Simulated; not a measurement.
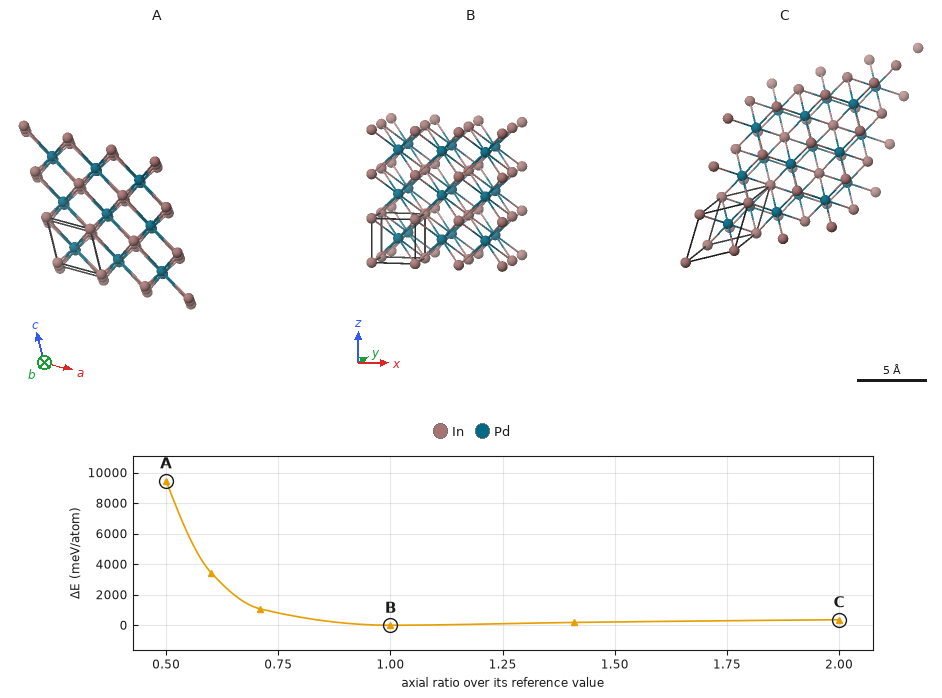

Crystalline InPd (Pm-3m): the ratio of the cell's length along [111] to its lengths across, counted as 1 for the reference, is changed at fixed volume (a trigonal path), with the atoms kept at their fractional coordinates. x, y and z are the Cartesian axes of the input. The lettered frames are marked on the plot. Style: ball-and-stick. Shown: the cell of the calculation, repeated 3 × 2 × 3 with one cell outlined, slightly off an axis.

These are results of DFT PBEsol, scalar-relativistic, plane waves, PAW, not measurements. (plane-wave cutoff 420 eV; k-point mesh 16 × 16 × 16; occupations gaussian; smearing width 0.15 eV; no spin polarisation). Energies (free energies at the smearing named) are counted from the cell as listed in its source, which wasn't relaxed.

> Read off the main features of the energy profile.

Of the computed points the lowest is at the relative ratio 1.00, 0 meV/atom. At the ends of the scan the energy is 9468 meV/atom (0.50) and 361 meV/atom (2.00). The unrelaxed reference is under a pressure of −2.9 GPa. The distortion takes the space group from Pm-3m to R-3m, except for Fm-3m at 2.00. At the relative ratio 2.00 the cell of the drawing goes a 3.272 → 3.673 Å, b 3.272 → 3.673 Å, c 3.272 → 3.673 Å, α 90.0° → 60.0°, β 90.0° → 60.0°, γ 90.0° → 60.0°.

Cost: 6 of the runs behind this (PBEsol single point; inputs of 2 atoms) took 8.2 to 22 s of wall time each (median 21 s), on one thread (processor not recorded). The program was a development build.
